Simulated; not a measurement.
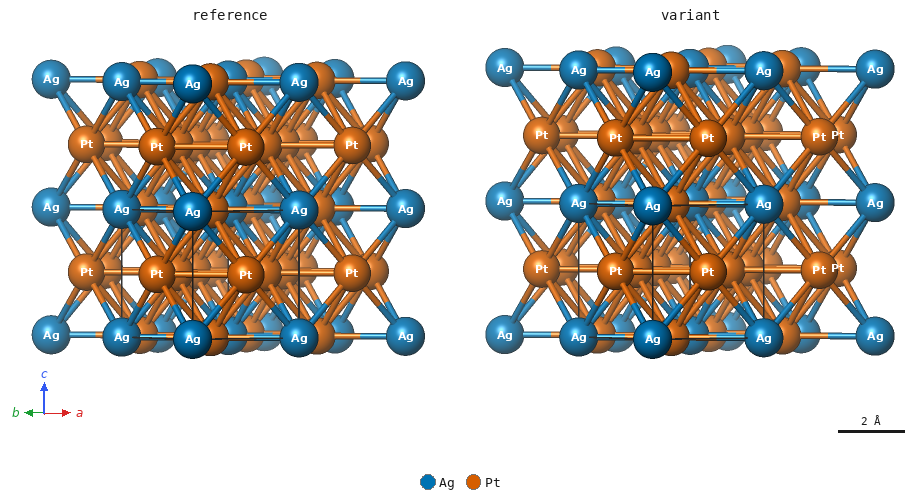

Left: a symmetric starting cell of AgPt₃. Right: the same structure after one change, at the same scale. Style: ball-and-stick. Shown: the cell of the calculation, repeated 2 × 2 × 2 with one cell outlined, from a free direction.

Method: DFT PBEsol, scalar-relativistic, plane waves, PAW. Set-up: plane-wave cutoff 420 eV; k-point mesh 12 × 12 × 12; occupations gaussian; smearing width 0.1 eV; no spin polarisation.

### What was changed?

All lengths are scaled by +4.5 % (volume +14.2 %), the atoms keeping their fractional coordinates. No relaxation follows. The starting cell wasn't computed here and needn't be at equilibrium, so pressure and forces aren't due to the change alone.

### How do the computed properties respond?

The pressure is −18.5 GPa (not all of it need come from the change, since the unchanged cell can be under pressure at this level too). All forces vanish by symmetry. Some distances before and after: Ag–Pt 2.758 → 2.882 Å, Pt–Pt 2.758 → 2.882 Å. The space group stays Pm-3m (No. 221).

The PBEsol single point behind this (4 atoms in its input) needed 5.2 s (wall time) on one thread (processor not recorded). The program was a development build.
